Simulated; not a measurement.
# Bi$_{2}$S$_{3}$: geometry relaxation (part 3 of 3)

Bi$_{2}$S$_{3}$ (Pnma, 20 atoms in the cell); DFT, PBE, plane-wave PAW, default files, scalar-relativistic, no spin polarisation; cutoff 420 eV, 3×7×3 k-mesh, Fermi–Dirac smearing of 0.02 eV. The structure derives from an entry of the Crystallography Open Database. It belongs to a series of runs on one base structure; here: ions relaxed at fixed cell.

Geometry of the input (Å; fractional positions):
```
10.9870  0.0000  0.0000
0.0000  3.9353  0.0000
0.0000  0.0000  10.9030
Bi 0.0077  0.2500  0.6744
Bi 0.4923  0.7500  0.1744
Bi 0.5077  0.2500  0.8256
Bi 0.9923  0.7500  0.3256
Bi 0.3347  0.2500  0.4660
Bi 0.1653  0.7500  0.9660
Bi 0.8347  0.2500  0.0340
Bi 0.6653  0.7500  0.5340
S  0.0526  0.2500  0.1294
S  0.4474  0.7500  0.6294
S  0.5526  0.2500  0.3706
S  0.9474  0.7500  0.8706
S  0.3744  0.2500  0.0591
S  0.1256  0.7500  0.5591
S  0.8744  0.2500  0.4409
S  0.6256  0.7500  0.9409
S  0.2200  0.2500  0.8033
S  0.2800  0.7500  0.3033
S  0.7200  0.2500  0.6967
S  0.7800  0.7500  0.1967
```

File v_z.tsv, continued
```
0.290747	1.925616e0	-8.613215e0
0.436120	2.614148e0	-7.837221e0
0.581493	3.281851e0	-7.057490e0
0.726867	3.855827e0	-6.361167e0
0.872240	4.366940e0	-5.725730e0
1.017613	4.835556e0	-5.173222e0
1.162987	5.136936e0	-4.868040e0
1.308360	5.060888e0	-4.989357e0
1.453733	4.555913e0	-5.516567e0
1.599107	3.858953e0	-6.169854e0
1.744480	3.387039e0	-6.566633e0
1.889853	3.406117e0	-6.491531e0
2.035227	3.895524e0	-5.941109e0
2.180600	4.657577e0	-5.074667e0
2.325973	5.490915e0	-4.102146e0
2.471347	6.249173e0	-3.207343e0
2.616720	6.767579e0	-2.595396e0
2.762093	6.882456e0	-2.460447e0
2.907467	6.549800e0	-2.852097e0
3.052840	5.888794e0	-3.633190e0
3.198213	5.074882e0	-4.589928e0
3.343587	4.256821e0	-5.533712e0
3.488960	3.602186e0	-6.268775e0
3.634333	3.330539e0	-6.592676e0
3.779707	3.571244e0	-6.419355e0
3.925080	4.205970e0	-5.852766e0
4.070453	4.854264e0	-5.213999e0
4.215827	5.155430e0	-4.870590e0
4.361200	5.021183e0	-4.975678e0
4.506573	4.610009e0	-5.432138e0
4.651947	4.115961e0	-6.037262e0
4.797320	3.580024e0	-6.699478e0
4.942693	2.958400e0	-7.438495e0
5.088067	2.262809e0	-8.236774e0
5.233440	1.627131e0	-8.942843e0
5.378813	1.239845e0	-9.374292e0
5.524187	1.239845e0	-9.374292e0
5.669560	1.627131e0	-8.942843e0
5.814933	2.262809e0	-8.236774e0
5.960307	2.958400e0	-7.438495e0
6.105680	3.580024e0	-6.699478e0
6.251053	4.115961e0	-6.037262e0
6.396427	4.610009e0	-5.432138e0
6.541800	5.021183e0	-4.975678e0
6.687173	5.155430e0	-4.870590e0
6.832547	4.854264e0	-5.213999e0
6.977920	4.205970e0	-5.852766e0
7.123293	3.571244e0	-6.419355e0
7.268667	3.330539e0	-6.592676e0
7.414040	3.602186e0	-6.268775e0
7.559413	4.256821e0	-5.533712e0
7.704787	5.074882e0	-4.589928e0
7.850160	5.888794e0	-3.633190e0
7.995533	6.549800e0	-2.852097e0
8.140907	6.882456e0	-2.460447e0
8.286280	6.767579e0	-2.595396e0
8.431653	6.249173e0	-3.207343e0
8.577027	5.490915e0	-4.102146e0
8.722400	4.657577e0	-5.074667e0
8.867773	3.895524e0	-5.941109e0
9.013147	3.406117e0	-6.491531e0
9.158520	3.387039e0	-6.566633e0
9.303893	3.858953e0	-6.169854e0
9.449267	4.555913e0	-5.516567e0
9.594640	5.060888e0	-4.989357e0
9.740013	5.136936e0	-4.868040e0
9.885387	4.835556e0	-5.173222e0
10.030760	4.366940e0	-5.725730e0
10.176133	3.855827e0	-6.361167e0
10.321507	3.281851e0	-7.057490e0
10.466880	2.614148e0	-7.837221e0
10.612253	1.925616e0	-8.613215e0
10.757627	1.391489e0	-9.203933e0
```

Trajectory as extended XYZ (Å, eV, eV/Å), 5 frames, from step=1 to step=5
```
20
Lattice="10.9870 0.0000 0.0000 0.0000 3.9353 0.0000 0.0000 0.0000 10.9030" Properties=species:S:1:pos:R:3:forces:R:3 step=1 energy=-110003.64273
Bi    0.0846    0.9838    7.3530   -0.2221   0.0000   0.0679
Bi    5.4089    2.9515    1.9015    0.2221   0.0000   0.0679
Bi    5.5781    0.9838    9.0015   -0.2221   0.0000  -0.0679
Bi   10.9024    2.9515    3.5500    0.2221   0.0000  -0.0679
Bi    3.6773    0.9838    5.0808   -0.1630   0.0000   0.2006
Bi    1.8162    2.9515   10.5323    0.1630   0.0000   0.2006
Bi    9.1708    0.9838    0.3707   -0.1630   0.0000  -0.2006
Bi    7.3097    2.9515    5.8222    0.1630   0.0000  -0.2006
S     0.5779    0.9838    1.4108    0.0625   0.0000   0.1326
S     4.9156    2.9515    6.8623   -0.0625   0.0000   0.1326
S     6.0714    0.9838    4.0407    0.0625   0.0000  -0.1326
S    10.4091    2.9515    9.4922   -0.0625   0.0000  -0.1326
S     4.1135    0.9838    0.6444   -0.0112   0.0000  -0.1735
S     1.3800    2.9515    6.0959    0.0112   0.0000  -0.1735
S     9.6070    0.9838    4.8071   -0.0112   0.0000   0.1735
S     6.8735    2.9515   10.2586    0.0112   0.0000   0.1735
S     2.4171    0.9838    8.7584    0.0724   0.0000  -0.1035
S     3.0764    2.9515    3.3069   -0.0724   0.0000  -0.1035
S     7.9106    0.9838    7.5961    0.0724   0.0000   0.1035
S     8.5699    2.9515    2.1446   -0.0724   0.0000   0.1035
20
Lattice="10.9870 0.0000 0.0000 0.0000 3.9353 0.0000 0.0000 0.0000 10.9030" Properties=species:S:1:pos:R:3:forces:R:3 step=2 energy=-110003.65624
Bi    0.0162    0.9838    7.3712   -0.0469   0.0000   0.0491
Bi    5.4773    2.9515    1.9197    0.0469   0.0000   0.0491
Bi    5.5097    0.9838    8.9833   -0.0469   0.0000  -0.0491
Bi   10.9708    2.9515    3.5318    0.0469   0.0000  -0.0491
Bi    3.6226    0.9838    5.1322   -0.0290   0.0000  -0.0647
Bi    1.8709    2.9515   10.5837    0.0290   0.0000  -0.0647
Bi    9.1161    0.9838    0.3193   -0.0290   0.0000   0.0647
Bi    7.3644    2.9515    5.7708    0.0290   0.0000   0.0647
S     0.5358    0.9838    1.4218    0.1423   0.0000  -0.1326
S     4.9577    2.9515    6.8733   -0.1423   0.0000  -0.1326
S     6.0293    0.9838    4.0297    0.1423   0.0000   0.1326
S    10.4512    2.9515    9.4812   -0.1423   0.0000   0.1326
S     4.1879    0.9838    0.5999   -0.2962   0.0000   0.1122
S     1.3056    2.9515    6.0514    0.2962   0.0000   0.1122
S     9.6814    0.9838    4.8516   -0.2962   0.0000  -0.1122
S     6.7991    2.9515   10.3031    0.2962   0.0000  -0.1122
S     2.4056    0.9838    8.7371    0.1281   0.0000   0.1522
S     3.0879    2.9515    3.2856   -0.1281   0.0000   0.1522
S     7.8991    0.9838    7.6174    0.1281   0.0000  -0.1522
S     8.5814    2.9515    2.1659   -0.1281   0.0000  -0.1522
20
Lattice="10.9870 0.0000 0.0000 0.0000 3.9353 0.0000 0.0000 0.0000 10.9030" Properties=species:S:1:pos:R:3:forces:R:3 step=3 energy=-110003.70640
Bi    0.0359    0.9838    7.3704   -0.0258   0.0000   0.0114
Bi    5.4576    2.9515    1.9189    0.0258   0.0000   0.0114
Bi    5.5294    0.9838    8.9841   -0.0258   0.0000  -0.0114
Bi   10.9511    2.9515    3.5326    0.0258   0.0000  -0.0114
Bi    3.6286    0.9838    5.1210   -0.0213   0.0000  -0.0214
Bi    1.8649    2.9515   10.5725    0.0213   0.0000  -0.0214
Bi    9.1221    0.9838    0.3305   -0.0213   0.0000   0.0214
Bi    7.3584    2.9515    5.7820    0.0213   0.0000   0.0214
S     0.5551    0.9838    1.4090    0.0153   0.0000   0.0184
S     4.9384    2.9515    6.8605   -0.0153   0.0000   0.0184
S     6.0486    0.9838    4.0425    0.0153   0.0000  -0.0184
S    10.4319    2.9515    9.4940   -0.0153   0.0000  -0.0184
S     4.1406    0.9838    0.6171   -0.0138   0.0000   0.0146
S     1.3529    2.9515    6.0686    0.0138   0.0000   0.0146
S     9.6341    0.9838    4.8344   -0.0138   0.0000  -0.0146
S     6.8464    2.9515   10.2859    0.0138   0.0000  -0.0146
S     2.4284    0.9838    8.7483   -0.0110   0.0000   0.0336
S     3.0651    2.9515    3.2968    0.0110   0.0000   0.0336
S     7.9219    0.9838    7.6062   -0.0110   0.0000  -0.0336
S     8.5586    2.9515    2.1547    0.0110   0.0000  -0.0336
20
Lattice="10.9870 0.0000 0.0000 0.0000 3.9353 0.0000 0.0000 0.0000 10.9030" Properties=species:S:1:pos:R:3:forces:R:3 step=4 energy=-110003.70764
Bi    0.0304    0.9838    7.3714   -0.0150   0.0000  -0.0104
Bi    5.4631    2.9515    1.9199    0.0150   0.0000  -0.0104
Bi    5.5239    0.9838    8.9831   -0.0150   0.0000   0.0104
Bi   10.9566    2.9515    3.5316    0.0150   0.0000   0.0104
Bi    3.6301    0.9838    5.1213   -0.0210   0.0000  -0.0102
Bi    1.8634    2.9515   10.5728    0.0210   0.0000  -0.0102
Bi    9.1236    0.9838    0.3302   -0.0210   0.0000   0.0102
Bi    7.3569    2.9515    5.7817    0.0210   0.0000   0.0102
S     0.5580    0.9838    1.4110    0.0028   0.0000   0.0092
S     4.9355    2.9515    6.8625   -0.0028   0.0000   0.0092
S     6.0515    0.9838    4.0405    0.0028   0.0000  -0.0092
S    10.4290    2.9515    9.4920   -0.0028   0.0000  -0.0092
S     4.1396    0.9838    0.6221   -0.0042   0.0000   0.0029
S     1.3539    2.9515    6.0736    0.0042   0.0000   0.0029
S     9.6331    0.9838    4.8294   -0.0042   0.0000  -0.0029
S     6.8474    2.9515   10.2809    0.0042   0.0000  -0.0029
S     2.4228    0.9838    8.7527    0.0003   0.0000   0.0110
S     3.0707    2.9515    3.3012   -0.0003   0.0000   0.0110
S     7.9163    0.9838    7.6018    0.0003   0.0000  -0.0110
S     8.5642    2.9515    2.1503   -0.0003   0.0000  -0.0110
20
Lattice="10.9870 0.0000 0.0000 0.0000 3.9353 0.0000 0.0000 0.0000 10.9030" Properties=species:S:1:pos:R:3:forces:R:3 step=5 energy=-110003.70810
Bi    0.0217    0.9838    7.3677   -0.0050   0.0000   0.0117
Bi    5.4718    2.9515    1.9162    0.0050   0.0000   0.0117
Bi    5.5152    0.9838    8.9868   -0.0050   0.0000  -0.0117
Bi   10.9653    2.9515    3.5353    0.0050   0.0000  -0.0117
Bi    3.6275    0.9838    5.1206    0.0041   0.0000  -0.0007
Bi    1.8660    2.9515   10.5721   -0.0041   0.0000  -0.0007
Bi    9.1210    0.9838    0.3309    0.0041   0.0000   0.0007
Bi    7.3595    2.9515    5.7824   -0.0041   0.0000   0.0007
S     0.5569    0.9838    1.4122    0.0010   0.0000   0.0041
S     4.9366    2.9515    6.8637   -0.0010   0.0000   0.0041
S     6.0504    0.9838    4.0393    0.0010   0.0000  -0.0041
S    10.4301    2.9515    9.4908   -0.0010   0.0000  -0.0041
S     4.1400    0.9838    0.6258   -0.0048   0.0000  -0.0032
S     1.3535    2.9515    6.0773    0.0048   0.0000  -0.0032
S     9.6335    0.9838    4.8257   -0.0048   0.0000   0.0032
S     6.8470    2.9515   10.2772    0.0048   0.0000   0.0032
S     2.4212    0.9838    8.7547   -0.0006   0.0000  -0.0096
S     3.0723    2.9515    3.3032    0.0006   0.0000  -0.0096
S     7.9147    0.9838    7.5998   -0.0006   0.0000   0.0096
S     8.5658    2.9515    2.1483    0.0006   0.0000   0.0096
```

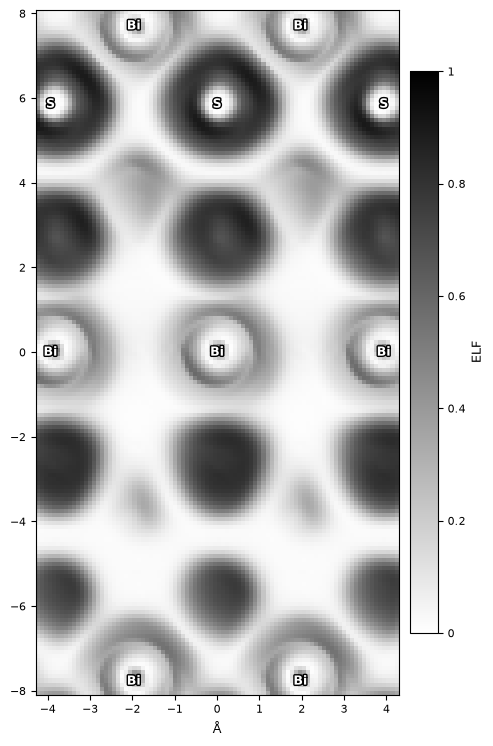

Electron localisation function on the (101) plane of the conventional cell. Bi–S (2.70 Å): the ELF peaks at about 0.85 in the valence shell of S, 0.8 Å from its nucleus, and drops to about 0.30 between the two atoms. The strong features right at Bi lie inside the PAW spheres (semicore, d or f shells) and say nothing about bonding. The fields are those of the smooth PAW valence density.

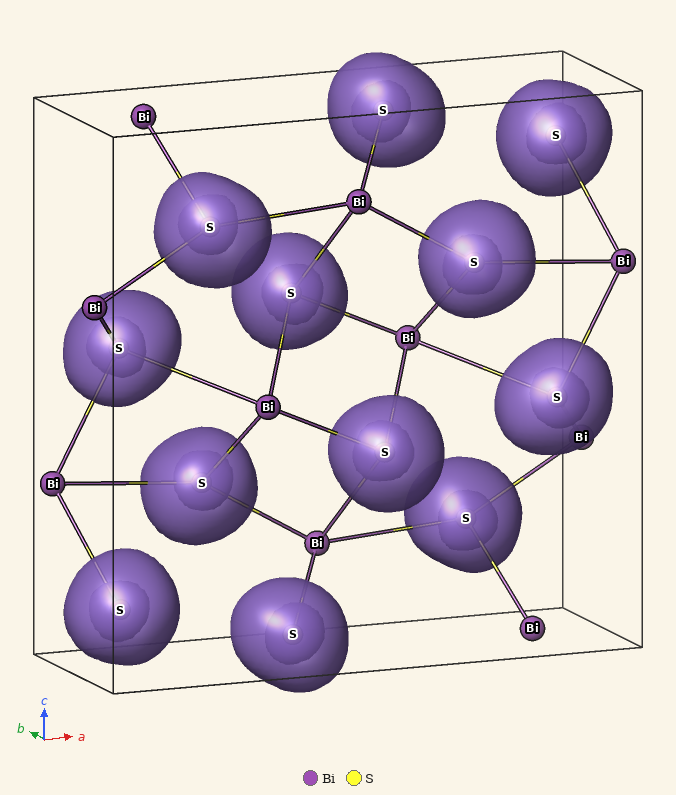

Isosurface of the electron localisation function at 0.75 (purple), seen slightly off an axis. Only the valence region is drawn (cores and ρ < 0.01 e/Å³ removed). Sticks mark near contacts. The outline is the cell set on symmetry axes. Along the contacts the grid gives the following. Bi–S (2.65 Å): the ELF peaks at about 0.85 in the valence shell of S, 0.8 Å from its nucleus, and drops to about 0.30 between the two atoms. Bi–S (2.70 Å): the ELF peaks at about 0.85 in the valence shell of S, 0.8 Å from its nucleus, and drops to about 0.30 between the two atoms.

Key numbers

```csv
quantity,value
outcome,converged
space group (tolerance 0.01 Å),Pnma (62)
electrons treated,192
free energy,−110003.7081 eV
Fermi energy,9.279 eV
gap on the k-point mesh,1.16 eV
pressure,4.27 GPa
final volume,471.41 Å³
field gradient V_zz (10²¹ V/m²),"Bi 1.77, Bi 1.77, Bi 1.77, Bi 1.77, Bi −14.00, Bi −14.00, Bi −14.00, Bi −14.00 (the first 8 of 20 sites)"
largest force (length of the vector) at the end,0.013 eV/Å
final cell,"a = 10.987 Å, b = 3.935 Å, c = 10.903 Å, α = 90.00°, β = 90.00°, γ = 90.00°"
wall time,2.4 min (CPU time 4.7 min)
peak memory,1.4 GiB
```

The program warns: the field gradients leave out spin–orbit coupling; the SCF threshold is looser than advised for the printed stress. Spin–orbit coupling is left out, which matters for Bi.

Hardware used: 2 threads of Arm Neoverse V2. The host was shared, and the program was a development build.
